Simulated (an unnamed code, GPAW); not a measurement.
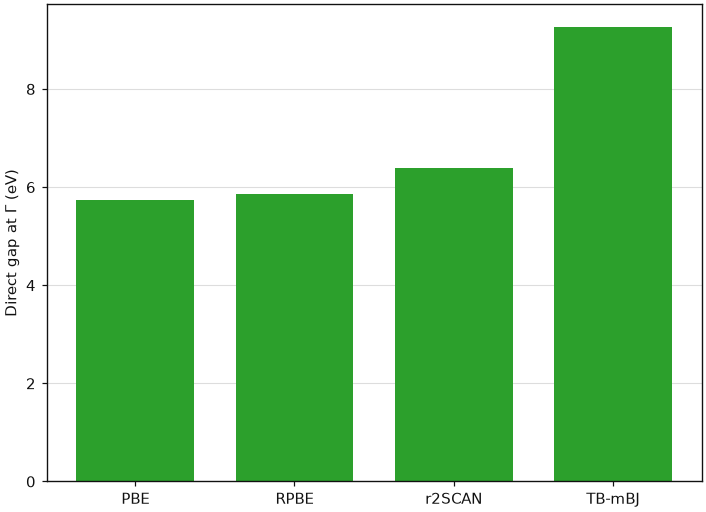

Direct gap at Γ, by several methods on one cell of SiO₂, space group R32, 9 atoms in the primitive cell; a = 7.951 Å, c = 7.850 Å (hexagonal axes). All runs are without spin-orbit coupling and carry no moments. The cell is at 4 GPa in PBE.

| method | program | Γ (eV) |
| --- | --- | --- |
| PBE | unnamed code | 5.73 |
| RPBE | GPAW | 5.85 |
| r2SCAN | unnamed code | 6.38 |
| TB-mBJ | GPAW | 9.26 |

> One method is left out: HSE06. Predict its row. It was run as: HSE06, unnamed-code PAW, 4×4×4 k mesh, 420 eV cutoff, Fermi-Dirac smearing of 0.05 eV (unnamed code).

HSE06 gives 7.48 eV at Γ, which is +1.75 eV from PBE at Γ.

> How do the methods rank at Γ?

From low to high: PBE 5.73, RPBE 5.85, r2SCAN 6.38, HSE06 7.48, TB-mBJ 9.26 eV.

Settings. PBE: unnamed-code PAW, 5×5×5 k mesh, 420 eV cutoff, Fermi-Dirac smearing of 0.05 eV (unnamed code). RPBE: the program's PAW data sets (release 1.2.1) made for this functional, 4×4×4 k mesh, 800 eV cutoff, Fermi-Dirac smearing of 0.05 eV (GPAW). r2SCAN: unnamed-code PAW, 5×5×5 k mesh, 500 eV cutoff, Fermi-Dirac smearing of 0.05 eV (unnamed code). TB-mBJ: GPAW PAW data sets for LDA (gpaw-data 1.2.1), 4×4×4 k mesh, 800 eV cutoff, Fermi-Dirac smearing of 0.05 eV (GPAW).

These are five of the 10 methods that were run on this cell. The runs come from different programs and meshes, which adds differences of its own. The usual form of SiO2 is α-quartz. LDA, GGA and most meta-GGA functionals understate gaps. r2SCAN, HSE06 and TB-mBJ: the PAW data sets were made with another functional. TB-mBJ: this is a model potential built to give gaps, with no total energy.

Timing: PBE band structure in the unnamed code, 12 s on 4 threads. The hosts were shared with other jobs. The unnamed code was a development build.
